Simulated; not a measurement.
# Si$_{53}$N (cell with a defect): what the fields show

Input file:

```
crystal:
  lattice:
    - [-8.2045150572, 8.2045150572, 0.0]
    - [0.0, 8.2045150572, -8.2045150572]
    - [-8.2045150572, 0.0, -8.2045150572]
  atoms:
    - { symbol: "N", position: [0.2576840964, 0.9227374557, 0.904124708], spin: 0.2 }
    - { symbol: Si, position: [0.25, 0.5833333333, 0.9166666667] }
    - { symbol: Si, position: [0.25, 0.9166666667, 0.5833333333] }
    - { symbol: Si, position: [0.25, 0.25, 0.9166666667] }
    - { symbol: Si, position: [0.25, 0.5833333333, 0.5833333333] }
    - { symbol: Si, position: [0.25, 0.9166666667, 0.25] }
    - { symbol: Si, position: [0.25, 0.25, 0.5833333333] }
    - { symbol: Si, position: [0.25, 0.5833333333, 0.25] }
    - { symbol: Si, position: [0.25, 0.25, 0.25] }
    - { symbol: Si, position: [0.5833333333, 0.9166666667, 0.9166666667] }
    - { symbol: Si, position: [0.5833333333, 0.5833333333, 0.9166666667] }
    - { symbol: Si, position: [0.5833333333, 0.9166666667, 0.5833333333] }
    - { symbol: Si, position: [0.5833333333, 0.25, 0.9166666667] }
    - { symbol: Si, position: [0.5833333333, 0.5833333333, 0.5833333333] }
    - { symbol: Si, position: [0.5833333333, 0.9166666667, 0.25] }
    - { symbol: Si, position: [0.5833333333, 0.25, 0.5833333333] }
    - { symbol: Si, position: [0.5833333333, 0.5833333333, 0.25] }
    - { symbol: Si, position: [0.5833333333, 0.25, 0.25] }
    - { symbol: Si, position: [0.9166666667, 0.9166666667, 0.9166666667] }
    - { symbol: Si, position: [0.9166666667, 0.5833333333, 0.9166666667] }
    - { symbol: Si, position: [0.9166666667, 0.9166666667, 0.5833333333] }
    - { symbol: Si, position: [0.9166666667, 0.25, 0.9166666667] }
    - { symbol: Si, position: [0.9166666667, 0.5833333333, 0.5833333333] }
    - { symbol: Si, position: [0.9166666667, 0.9166666667, 0.25] }
    - { symbol: Si, position: [0.9166666667, 0.25, 0.5833333333] }
    - { symbol: Si, position: [0.9166666667, 0.5833333333, 0.25] }
    - { symbol: Si, position: [0.9166666667, 0.25, 0.25] }
    - { symbol: Si, position: [0.1659079307, 0.8271876315, 0.1638210589], spin: 0.2 }
    - { symbol: Si, position: [0.1666666667, 0.5, 0.1666666667] }
    - { symbol: Si, position: [0.1576404599, 0.841289198, 0.8334484587], spin: 0.2 }
    - { symbol: Si, position: [0.1666666667, 0.1666666667, 0.1666666667] }
    - { symbol: Si, position: [0.1666666667, 0.5, 0.8333333333] }
    - { symbol: Si, position: [0.1666666667, 0.8333333333, 0.5] }
    - { symbol: Si, position: [0.1632098959, 0.1687048183, 0.8345511798], spin: 0.2 }
    - { symbol: Si, position: [0.1666666667, 0.5, 0.5] }
    - { symbol: Si, position: [0.1666666667, 0.1666666667, 0.5] }
    - { symbol: Si, position: [0.5, 0.8333333333, 0.1666666667] }
    - { symbol: Si, position: [0.5, 0.5, 0.1666666667] }
    - { symbol: Si, position: [0.4911240646, 0.8347891934, 0.8459228722], spin: 0.2 }
    - { symbol: Si, position: [0.5, 0.1666666667, 0.1666666667] }
    - { symbol: Si, position: [0.5, 0.5, 0.8333333333] }
    - { symbol: Si, position: [0.5, 0.8333333333, 0.5] }
    - { symbol: Si, position: [0.5, 0.1666666667, 0.8333333333] }
    - { symbol: Si, position: [0.5, 0.5, 0.5] }
    - { symbol: Si, position: [0.5, 0.1666666667, 0.5] }
    - { symbol: Si, position: [0.8333333333, 0.8333333333, 0.1666666667] }
    - { symbol: Si, position: [0.8333333333, 0.5, 0.1666666667] }
    - { symbol: Si, position: [0.8333333333, 0.8333333333, 0.8333333333] }
    - { symbol: Si, position: [0.8333333333, 0.1666666667, 0.1666666667] }
    - { symbol: Si, position: [0.8333333333, 0.5, 0.8333333333] }
    - { symbol: Si, position: [0.8333333333, 0.8333333333, 0.5] }
    - { symbol: Si, position: [0.8333333333, 0.1666666667, 0.8333333333] }
    - { symbol: Si, position: [0.8333333333, 0.5, 0.5] }
    - { symbol: Si, position: [0.8333333333, 0.1666666667, 0.5] }
  host:
    lattice:
      - [0.0, 2.7348383524, 2.7348383524]
      - [2.7348383524, 0.0, 2.7348383524]
      - [2.7348383524, 2.7348383524, 0.0]
    atoms:
      - { symbol: Si, position: [0.75, 0.75, 0.75] }
      - { symbol: Si, position: [0.5, 0.5, 0.5] }
basis:
  ecutwfc: 420
  xc_grid: 2
kpoints:
  mp_grid: { grid: [2, 2, 2], shift: [0.0, 0.0, 0.0] }
hamiltonian:
  xc: pbe
scf:
  occupations: { method: gaussian, width: 0.01 }
output:
  forces: true
  stress: false
  eigenvalues: true
  populations: true
  charged_corrections:
    defect_position: [0.25, 0.91666667, 0.91666667]
    epsilon: [[12.9813, 0.0, 0.0], [0.0, 12.9813, 0.0], [0.0, 0.0, 12.9813]]
  write_density: true
  write_potential: true
  elf: true
  volumetric_format: npy
magnetization:
  spin_polarized: true
relax:
  adjacent_minimum: "off"
  f_tol: 0.025
  max_steps: 60
```

Launched as:

```sh
dft run input.yaml --threads 4 --pin off --max-ram 10240MiB --backend cpu --events-out ev --progress --plain --runs-dir out
```

The fields are those of the relaxed geometry.

The program warned that a starting moment wasn't kept; spin-polarised.

Theory: DFT PBE, scalar-relativistic, plane waves, PAW.

In a PAW calculation such maps are meaningful between the atoms, not at the nuclei.

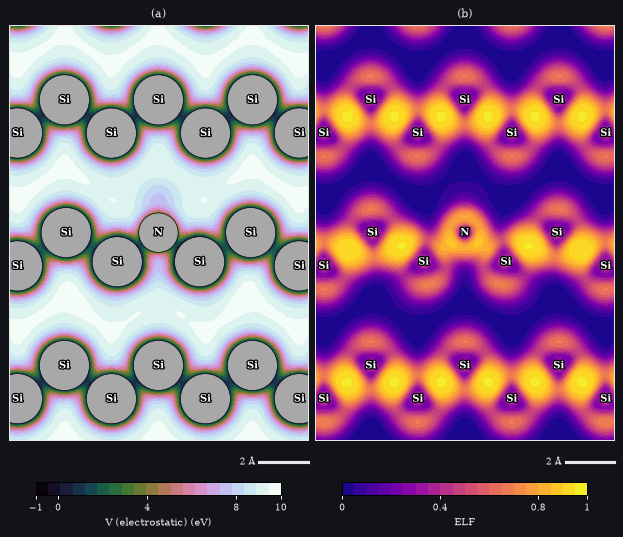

Figure 1. (a) electrostatic potential (local pseudopotential plus Hartree) felt by an electron; (b) electron localisation function on the (101̄) plane of the calculation cell. Grey discs cover the atomic cores in the potential map.

Q: What does the map show?

A:
- The plane passes through N and Si nuclei.
- Si–N (2.08 Å): the ELF peaks at about 0.85 between the atoms.
- Si–Si (2.37 Å): the ELF peaks at about 0.95 between the atoms.
- Si–Si (2.42 Å): the ELF peaks at about 0.95 between the atoms.
- Outside the cores the potential energy rises away from the atoms and is highest about 2.4 Å from the nearest atoms; its zero is arbitrary.

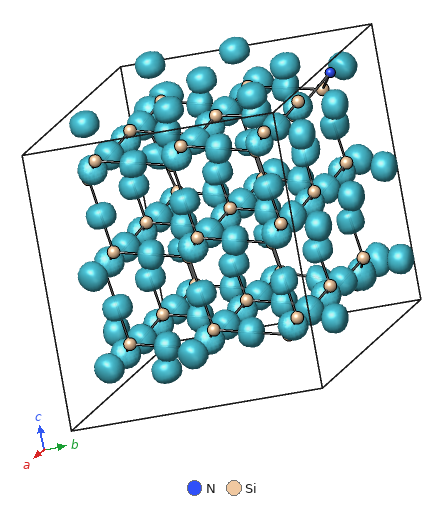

Figure 2. Isosurface of the electron localisation function at 0.9 (cyan), seen slightly off an axis. Core shells and regions of very low density are left out. Sticks mark near contacts.

Q: What do the ELF domains correspond to?

A: The surface consists of 104 regions between bonded Si–Si atoms, counted in one cell of 54 atoms. Any copies at cell faces, edges or corners count once.


Si–N (2.07 Å): the ELF peaks at about 0.85 between the atoms.

Q: Does the calculation give a band gap?

A: It has no gap at the Fermi level at this level of theory.

Cost: a run of the PBE relaxation behind this (54 atoms in its input) took 8.4 min (wall time) on 4 threads of Arm Neoverse V1, with a peak memory of 5.4 GiB. The machine was shared, and the program was a development build.
